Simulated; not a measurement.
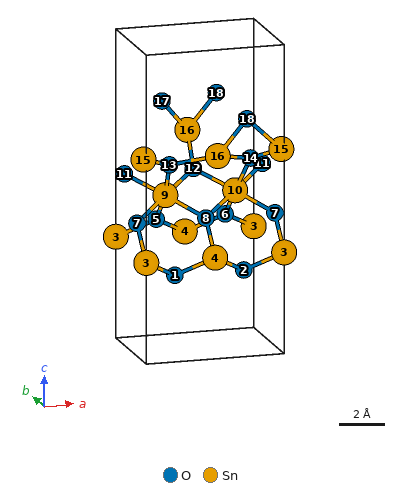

Figure 1. The structure as given in the input (ball-and-stick view of the cell of the calculation, with the vacuum cut short, seen slightly off an axis; atoms are numbered from 1 in the order of the input). An atom can appear more than once, as a periodic image.

## SnO$_{2}$: geometry relaxation (part 1 of 3)

- system: SnO$_{2}$ (slab, 18 atoms in the cell)
- method: DFT PBEsol, scalar-relativistic, plane waves, PAW, no spin polarisation

The structure derives from an entry of the Crystallography Open Database. The input holds or restrains some coordinates. It belongs to a series of runs on one base structure; here: upper atoms moved at random (sigma 0.25 Å), then relaxed. Figures and captions count atoms from 1; the log counts them from 0 in places.

Output:
```
Engine: dft, x86_64-unknown-linux-gnu
Pseudopotentials: kind: paw
Pseudopotential: O, paw, valence charge 6, recommended cutoff 420 eV (normal), O.paw
Pseudopotential: Sn, paw, valence charge 14, recommended cutoff 420 eV (normal), Sn.paw
Functional definition: PBEsol
  exchange = pbesol_x
  correlation = pbesol_c
Crystal: 18 atoms, lattice volume = 662.260 Å³
Basis set: ecut = 420 eV, 12895 PW (Γ), exchange–correlation on 90×64×300 points (8 copies of the dense FFT grid, shifted against one another)
Bands: 96, of which v1, the nominal top of the filled ones, is band 78 counted from 1 (77 counted from 0)
Symmetry: 1 space group operations
Space group: P1 (ITA 1), of the structure as read, at distance tolerance 8.7e-5 Å
k-points: 14 of 24 (time reversal used)
Non-local potential: O, projectors of the file, l = 0: 2, l = 1: 2, l = 2: 1
Non-local potential: Sn, projectors of the file, l = 0: 2, l = 1: 2, l = 2: 2, l = 3: 2
PAW form: soft (Blöchl's): semilocal exchange-correlation on the pseudo side does not see the compensation charge
PAW frozen core: O, regenerated for the run's functional, and the local potential with it (the file was generated under x = pbe(κ = 0.804, μ = 0.2195149727645171), c = pbe(β = 0.06672455060314922))
PAW frozen core: Sn, regenerated for the run's functional, and the local potential with it (the file was generated under x = pbe(κ = 0.804, μ = 0.2195149727645171), c = pbe(β = 0.06672455060314922))
PAW one-centre angular grid: O, 110 points (default); XC on 64 Gauss nodes
PAW one-centre angular grid: Sn, 590 points (default); XC on 64 Gauss nodes
Initial density: superposition of atomic densities (neutral atoms: chi_scale 0, normalization atom), corrected by the library's trained network
Initial wavefunctions: pseudopotential atomic-orbital guess
Functional: x = pbesol(κ = 0.804, μ = 0.12345679012345678), c = pbesol(β = 0.046)
SCF iter   1: F=—  HF=-42414.941279 eV  |F-HF|=—  |Δ(HF+E_count)|=         —  Δρ=9.99e-3  dr2=8.18e-1  ethr=1.77e-3  p=-0.279 e·Å  D=-7.63e-2 V/Å  ΔV_dip=1.65 eV  dr2_dipole=1.47e-1  V_vac-E_F(+/−)=8.01/6.36 eV  ⟨swp⟩=8.0  Hψ=6620  notcnv=0  defer=31
efield: sawtooth ramp at fractional position 0.9952 (placed from the atoms, in the widest stretch of the axis that holds none; the zero of the levels goes with the place), width 0.0400; the density the first Hamiltonian is built on has a dipole p = -0.279 e·Å; the dipole correction subtracts the counter field D = -7.63e-2 V/Å, which shifts the + side's vacuum level by +1.65 eV against the − side's; the planar-averaged density in the ramp window peaks in size at 1.0e-5 e/Å³
preconditioner: auto → LDOS  [metal: Δε(μ)=0.051 eV  Ē_g=17.675 eV  σ=0.050 eV  W_gap=0.45  n_scr=112 (ndim 8)  ℏωp=18.0 eV  f_vac=0.605  D(μ)=3.17/eV (n_scr^D=6)  β→1.0]
SCF iter   2: F=—  HF=-42415.097215 eV  |F-HF|=—  |Δ(HF+E_count)|=   1.56e-1  Δρ=1.57e-2  dr2=1.37e0  ethr=5.25e-4  p=-0.376 e·Å  D=-1.03e-1 V/Å  ΔV_dip=2.22 eV  dr2_dipole=2.26e-2  V_vac-E_F(+/−)=8.31/6.09 eV  ⟨swp⟩=3.0  Hψ=2877  notcnv=0  defer=179
SCF iter   3: F=—  HF=-42414.788783 eV  |F-HF|=—  |Δ(HF+E_count)|=   3.08e-1  Δρ=4.39e-3  dr2=1.01e-1  ethr=5.25e-4  p=-0.373 e·Å  D=-1.02e-1 V/Å  ΔV_dip=2.20 eV  dr2_dipole=1.64e-3  V_vac-E_F(+/−)=8.27/6.06 eV  ⟨swp⟩=2.0  Hψ=2106  notcnv=0  defer=179
SCF iter   4: F=—  HF=-42414.765270 eV  |F-HF|=—  |Δ(HF+E_count)|=   2.35e-2  Δρ=1.71e-3  dr2=1.70e-2  ethr=6.50e-5  p=-0.400 e·Å  D=-1.09e-1 V/Å  ΔV_dip=2.36 eV  dr2_dipole=2.09e-4  V_vac-E_F(+/−)=8.30/5.93 eV  ⟨swp⟩=2.9  Hψ=1927  notcnv=0  defer=179
SCF iter   5: F=—  HF=-42414.762845 eV  |F-HF|=—  |Δ(HF+E_count)|=   2.42e-3  Δρ=6.60e-4  dr2=3.69e-3  ethr=1.09e-5  p=-0.401 e·Å  D=-1.10e-1 V/Å  ΔV_dip=2.37 eV  dr2_dipole=4.04e-4  V_vac-E_F(+/−)=8.31/5.94 eV  ⟨swp⟩=2.9  Hψ=1983  notcnv=0  defer=179
SCF iter   6: F=—  HF=-42414.762687 eV  |F-HF|=—  |Δ(HF+E_count)|=   1.59e-4  Δρ=3.69e-4  dr2=1.15e-3  ethr=2.36e-6  p=-0.399 e·Å  D=-1.09e-1 V/Å  ΔV_dip=2.35 eV  dr2_dipole=2.76e-7  V_vac-E_F(+/−)=8.31/5.95 eV  ⟨swp⟩=2.0  Hψ=1457  notcnv=0  defer=179
SCF iter   7: F=—  HF=-42414.762739 eV  |F-HF|=—  |Δ(HF+E_count)|=   5.19e-5  Δρ=2.88e-4  dr2=6.81e-4  ethr=7.34e-7  p=-0.401 e·Å  D=-1.09e-1 V/Å  ΔV_dip=2.37 eV  dr2_dipole=8.27e-6  V_vac-E_F(+/−)=8.32/5.95 eV  ⟨swp⟩=2.0  Hψ=1479  notcnv=0  defer=179
SCF iter   8: F=—  HF=-42414.762749 eV  |F-HF|=—  |Δ(HF+E_count)|=   1.03e-5  Δρ=1.81e-4  dr2=2.81e-4  ethr=4.36e-7  p=-0.401 e·Å  D=-1.10e-1 V/Å  ΔV_dip=2.37 eV  dr2_dipole=3.67e-8  V_vac-E_F(+/−)=8.32/5.95 eV  ⟨swp⟩=2.0  Hψ=1337  notcnv=0  defer=179
SCF iter   9: F=—  HF=-42414.762850 eV  |F-HF|=—  |Δ(HF+E_count)|=   1.01e-4  Δρ=1.08e-4  dr2=1.28e-4  ethr=1.80e-7  p=-0.401 e·Å  D=-1.10e-1 V/Å  ΔV_dip=2.37 eV  dr2_dipole=1.78e-5  V_vac-E_F(+/−)=8.32/5.95 eV  ⟨swp⟩=2.1  Hψ=1514  notcnv=0  defer=179
SCF iter  10: F=—  HF=-42414.762853 eV  |F-HF|=—  |Δ(HF+E_count)|=   3.15e-6  Δρ=5.78e-5  dr2=2.85e-5  ethr=8.18e-8  p=-0.401 e·Å  D=-1.10e-1 V/Å  ΔV_dip=2.37 eV  dr2_dipole=4.95e-7  V_vac-E_F(+/−)=8.32/5.95 eV  ⟨swp⟩=1.9  Hψ=1242  notcnv=0  defer=179
iter 11 did not close the SCF: its close was put off until two iterations running show no level that it waits for move by more than its bar (scf_convergence_deferred on its scf_iter line)
SCF iter  11: F=-42414.762869 eV  HF=-42414.762860 eV  |F-HF|=8.47e-6  |Δ(HF+E_count)|=   7.66e-6  Δρ=2.62e-5  dr2=4.53e-6  ethr=6.41e-9  p=-0.401 e·Å  D=-1.10e-1 V/Å  ΔV_dip=2.37 eV  dr2_dipole=3.83e-9  V_vac-E_F(+/−)=8.32/5.95 eV  ⟨swp⟩=30.4  Hψ=16476  notcnv=0
iter 12 did not close the SCF: its close was put off until two iterations running show no level that it waits for move by more than its bar (scf_convergence_deferred on its scf_iter line)
SCF iter  12: F=-42414.762872 eV  HF=-42414.762868 eV  |F-HF|=3.91e-6  |Δ(HF+E_count)|=   7.21e-6  Δρ=1.16e-5  dr2=7.26e-7  ethr=2.90e-9  p=-0.401 e·Å  D=-1.10e-1 V/Å  ΔV_dip=2.37 eV  dr2_dipole=9.44e-10  V_vac-E_F(+/−)=8.32/5.95 eV  ⟨swp⟩=16.5  Hψ=13084  notcnv=0
SCF iter  13: F=-42414.762872 eV  HF=-42414.762870 eV  |F-HF|=1.85e-6  |Δ(HF+E_count)|=   2.46e-6  Δρ=3.98e-6  dr2=7.19e-8  ethr=4.66e-10  p=-0.401 e·Å  D=-1.10e-1 V/Å  ΔV_dip=2.37 eV  dr2_dipole=1.18e-10  V_vac-E_F(+/−)=8.32/5.95 eV  ⟨swp⟩=14.6  Hψ=12090  notcnv=0
SCF 1 converged in 13 iterations: F = -42414.762872 eV  dr2 = 7.19e-8
  greatest PAW one-centre occupation: 0.997 electrons in one spin orbital (limit 2), on the Sn atom at site 8 (counted from 0), in its partial waves of l = 2
relax step   1: F+E_penalty+E_count = -42414.76287191 eV  Δ(F+E_penalty+E_count) = +0.000e0 eV  max|allowed force component| = 1.912e1 eV/Å  Δτ_max = 0.0000 Å  (13 SCF iters, dr2 threshold 1.00e-5 eV, accepted)
Initial density: handed on by an earlier stage of this run
Initial wavefunctions: those handed on with the density
iter 1 solved again at ethr=6.79e-4 eV; its pass at ethr=3.10e-3 eV (dr2=1.06e0 eV) is discarded
SCF iter   1: F=—  HF=-42421.282504 eV  |F-HF|=—  |Δ(HF+E_count)|=         —  Δρ=1.49e-2  dr2=1.06e0  ethr=6.79e-4  p=-0.401 e·Å  D=-1.10e-1 V/Å  ΔV_dip=2.37 eV  dr2_dipole=7.79e-4  V_vac-E_F(+/−)=8.90/6.53 eV  ⟨swp⟩=1.4  Hψ=5549  notcnv=0  defer=163
efield: sawtooth ramp at fractional position 0.9952 (handed on by an earlier solve), width 0.0400; the density the first Hamiltonian is built on has a dipole p = -0.401 e·Å; the dipole correction subtracts the counter field D = -1.10e-1 V/Å, which shifts the + side's vacuum level by +2.37 eV against the − side's; the planar-averaged density in the ramp window peaks in size at 4.2e-6 e/Å³
preconditioner: auto → Resta (q_TF=auto, 2.144 Å⁻¹)  ε∞=2.0  [insulator: Δε(μ)=0.617 eV  Ē_g=17.833 eV  σ=0.050 eV  W_gap=1.00  n_scr=112 (ndim 8)  ℏωp=18.0 eV  f_vac=0.605  D(μ)=0.00/eV (n_scr^D=0)  ε∞_Penn≈2.0  vacuum switching on, ρ_ref=2.3e-2 e/Å³]
SCF iter   2: F=—  HF=-42421.072760 eV  |F-HF|=—  |Δ(HF+E_count)|=   2.10e-1  Δρ=9.26e-3  dr2=8.69e-1  ethr=6.79e-4  p=-0.415 e·Å  D=-1.14e-1 V/Å  ΔV_dip=2.45 eV  dr2_dipole=1.16e-1  V_vac-E_F(+/−)=8.41/5.95 eV  ⟨swp⟩=3.0  Hψ=2146  notcnv=0  defer=163
preconditioner: auto → LDOS  [metal: Δε(μ)=0.046 eV  Ē_g=17.850 eV  σ=0.050 eV  W_gap=0.42  n_scr=112 (ndim 8)  ℏωp=18.0 eV  f_vac=0.606  D(μ)=3.06/eV (n_scr^D=6)  β→1.0]
SCF iter   3: F=—  HF=-42420.965849 eV  |F-HF|=—  |Δ(HF+E_count)|=   1.07e-1  Δρ=3.45e-3  dr2=7.88e-2  ethr=5.57e-4  p=-0.365 e·Å  D=-9.96e-2 V/Å  ΔV_dip=2.15 eV  dr2_dipole=2.24e-3  V_vac-E_F(+/−)=8.31/6.15 eV  ⟨swp⟩=3.0  Hψ=1731  notcnv=0  defer=176
SCF iter   4: F=—  HF=-42420.957455 eV  |F-HF|=—  |Δ(HF+E_count)|=   8.39e-3  Δρ=1.59e-3  dr2=2.46e-2  ethr=5.05e-5  p=-0.313 e·Å  D=-8.55e-2 V/Å  ΔV_dip=1.85 eV  dr2_dipole=6.48e-6  V_vac-E_F(+/−)=8.17/6.32 eV  ⟨swp⟩=2.7  Hψ=2137  notcnv=0  defer=176
SCF iter   5: F=—  HF=-42420.954546 eV  |F-HF|=—  |Δ(HF+E_count)|=   2.91e-3  Δρ=7.95e-4  dr2=4.61e-3  ethr=1.57e-5  p=-0.321 e·Å  D=-8.76e-2 V/Å  ΔV_dip=1.89 eV  dr2_dipole=1.18e-4  V_vac-E_F(+/−)=8.17/6.28 eV  ⟨swp⟩=2.0  Hψ=1977  notcnv=0  defer=176
SCF iter   6: F=—  HF=-42420.953834 eV  |F-HF|=—  |Δ(HF+E_count)|=   7.12e-4  Δρ=2.76e-4  dr2=6.39e-4  ethr=2.96e-6  p=-0.321 e·Å  D=-8.77e-2 V/Å  ΔV_dip=1.90 eV  dr2_dipole=7.33e-5  V_vac-E_F(+/−)=8.17/6.27 eV  ⟨swp⟩=2.0  Hψ=1727  notcnv=0  defer=176
SCF iter   7: F=—  HF=-42420.953897 eV  |F-HF|=—  |Δ(HF+E_count)|=   6.36e-5  Δρ=1.99e-4  dr2=3.17e-4  ethr=4.10e-7  p=-0.318 e·Å  D=-8.70e-2 V/Å  ΔV_dip=1.88 eV  dr2_dipole=1.38e-5  V_vac-E_F(+/−)=8.16/6.28 eV  ⟨swp⟩=2.0  Hψ=1735  notcnv=0  defer=176
SCF iter   8: F=-42420.953903 eV  HF=-42420.953886 eV  |F-HF|=1.73e-5  |Δ(HF+E_count)|=   1.17e-5  Δρ=6.65e-5  dr2=3.01e-5  ethr=6.41e-8  p=-0.317 e·Å  D=-8.67e-2 V/Å  ΔV_dip=1.87 eV  dr2_dipole=3.12e-6  V_vac-E_F(+/−)=8.16/6.29 eV  ⟨swp⟩=29.5  Hψ=16690  notcnv=0
SCF 2 converged in 8 iterations: F = -42420.953903 eV  dr2 = 3.01e-5
[... from here on the iterations of each SCF are left out, up to the last one ...]
relax step   2: F+E_penalty+E_count = -42420.95390307 eV  Δ(F+E_penalty+E_count) = -6.191e0 eV  max|allowed force component| = 5.496e0 eV/Å  Δτ_max = 0.1968 Å  (8 SCF iters, dr2 threshold 1.00e-4 eV, accepted)
efield: sawtooth ramp at fractional position 0.9952 (handed on by an earlier solve), width 0.0400; the density the first Hamiltonian is built on has a dipole p = -0.317 e·Å; the dipole correction subtracts the counter field D = -8.67e-2 V/Å, which shifts the + side's vacuum level by +1.87 eV against the − side's; the planar-averaged density in the ramp window peaks in size at 3.3e-6 e/Å³
preconditioner: auto → Resta (q_TF=auto, 2.144 Å⁻¹)  ε∞=2.0  [insulator: Δε(μ)=1.102 eV  Ē_g=17.900 eV  σ=0.050 eV  W_gap=1.00  n_scr=112 (ndim 8)  ℏωp=18.0 eV  f_vac=0.607  D(μ)=0.00/eV (n_scr^D=0)  ε∞_Penn≈2.0  vacuum switching on, ρ_ref=2.3e-2 e/Å³]
SCF 3 converged in 7 iterations: F = -42422.842095 eV  dr2 = 4.64e-5
relax step   3: F+E_penalty+E_count = -42422.84209476 eV  Δ(F+E_penalty+E_count) = -1.888e0 eV  max|allowed force component| = 2.496e0 eV/Å  Δτ_max = 0.1950 Å  (7 SCF iters, dr2 threshold 1.00e-4 eV, accepted)
efield: sawtooth ramp at fractional position 0.9952 (handed on by an earlier solve), width 0.0400; the density the first Hamiltonian is built on has a dipole p = -0.108 e·Å; the dipole correction subtracts the counter field D = -2.96e-2 V/Å, which shifts the + side's vacuum level by +0.64 eV against the − side's; the planar-averaged density in the ramp window peaks in size at 3.8e-6 e/Å³
preconditioner: auto → Resta (q_TF=auto, 2.144 Å⁻¹)  ε∞=2.0  [insulator: Δε(μ)=1.338 eV  Ē_g=17.958 eV  σ=0.050 eV  W_gap=1.00  n_scr=112 (ndim 8)  ℏωp=18.0 eV  f_vac=0.612  D(μ)=0.00/eV (n_scr^D=0)  ε∞_Penn≈2.0  vacuum switching on, ρ_ref=2.3e-2 e/Å³]
SCF 4 converged in 7 iterations: F = -42423.514965 eV  dr2 = 2.84e-5
relax step   4: F+E_penalty+E_count = -42423.51496464 eV  Δ(F+E_penalty+E_count) = -6.729e-1 eV  max|allowed force component| = 8.952e-1 eV/Å  Δτ_max = 0.1946 Å  (7 SCF iters, dr2 threshold 1.00e-4 eV, accepted)
efield: sawtooth ramp at fractional position 0.9952 (handed on by an earlier solve), width 0.0400; the density the first Hamiltonian is built on has a dipole p = -0.082 e·Å; the dipole correction subtracts the counter field D = -2.23e-2 V/Å, which shifts the + side's vacuum level by +0.48 eV against the − side's; the planar-averaged density in the ramp window peaks in size at 4.2e-6 e/Å³
preconditioner: auto → Resta (q_TF=auto, 2.144 Å⁻¹)  ε∞=2.0  [insulator: Δε(μ)=1.376 eV  Ē_g=18.005 eV  σ=0.050 eV  W_gap=1.00  n_scr=112 (ndim 8)  ℏωp=18.0 eV  f_vac=0.615  D(μ)=0.00/eV (n_scr^D=0)  ε∞_Penn≈2.0  vacuum switching on, ρ_ref=2.4e-2 e/Å³]
SCF 5 converged in 7 iterations: F = -42423.707620 eV  dr2 = 2.92e-5
relax step   5: F+E_penalty+E_count = -42423.70761968 eV  Δ(F+E_penalty+E_count) = -1.927e-1 eV  max|allowed force component| = 3.584e-1 eV/Å  Δτ_max = 0.1962 Å  (7 SCF iters, dr2 threshold 1.00e-4 eV, accepted)
efield: sawtooth ramp at fractional position 0.9952 (handed on by an earlier solve), width 0.0400; the density the first Hamiltonian is built on has a dipole p = -0.079 e·Å; the dipole correction subtracts the counter field D = -2.16e-2 V/Å, which shifts the + side's vacuum level by +0.47 eV against the − side's; the planar-averaged density in the ramp window peaks in size at 3.3e-6 e/Å³
preconditioner: auto → Resta (q_TF=auto, 2.144 Å⁻¹)  ε∞=2.0  [insulator: Δε(μ)=1.401 eV  Ē_g=18.009 eV  σ=0.050 eV  W_gap=1.00  n_scr=112 (ndim 8)  ℏωp=18.0 eV  f_vac=0.614  D(μ)=0.00/eV (n_scr^D=0)  ε∞_Penn≈2.0  vacuum switching on, ρ_ref=2.4e-2 e/Å³]
SCF 6 converged in 7 iterations: F = -42423.768315 eV  dr2 = 5.77e-6
relax step   6: F+E_penalty+E_count = -42423.76831520 eV  Δ(F+E_penalty+E_count) = -6.070e-2 eV  max|allowed force component| = 1.280e-1 eV/Å  Δτ_max = 0.2000 Å  (7 SCF iters, dr2 threshold 1.65e-5 eV, accepted)
efield: sawtooth ramp at fractional position 0.9952 (handed on by an earlier solve), width 0.0400; the density the first Hamiltonian is built on has a dipole p = -0.038 e·Å; the dipole correction subtracts the counter field D = -1.04e-2 V/Å, which shifts the + side's vacuum level by +0.22 eV against the − side's; the planar-averaged density in the ramp window peaks in size at 3.1e-6 e/Å³
preconditioner: auto → Resta (q_TF=auto, 2.144 Å⁻¹)  ε∞=2.0  [insulator: Δε(μ)=1.383 eV  Ē_g=17.997 eV  σ=0.050 eV  W_gap=1.00  n_scr=112 (ndim 8)  ℏωp=18.0 eV  f_vac=0.614  D(μ)=0.00/eV (n_scr^D=0)  ε∞_Penn≈2.0  vacuum switching on, ρ_ref=2.3e-2 e/Å³]
SCF 7 converged in 6 iterations: F = -42423.769650 eV  dr2 = 1.84e-6
relax step   7: F+E_penalty+E_count = -42423.76964967 eV  Δ(F+E_penalty+E_count) = -1.334e-3 eV  max|allowed force component| = 5.475e-2 eV/Å  Δτ_max = 0.0099 Å  (6 SCF iters, dr2 threshold 2.09e-6 eV, accepted)
```

Run time: the PBEsol relaxation behind this (18 atoms in its input) took 4.5 min (wall time) on 4 threads of AMD EPYC 7R43 (Zen 3), with a peak memory of 1.9 GiB. The command was `dft run input.yaml --threads 4 --pin off --max-ram 10240MiB --backend cpu --events-out ev --progress --plain --runs-dir out`. The host was shared, and the program was a development build.
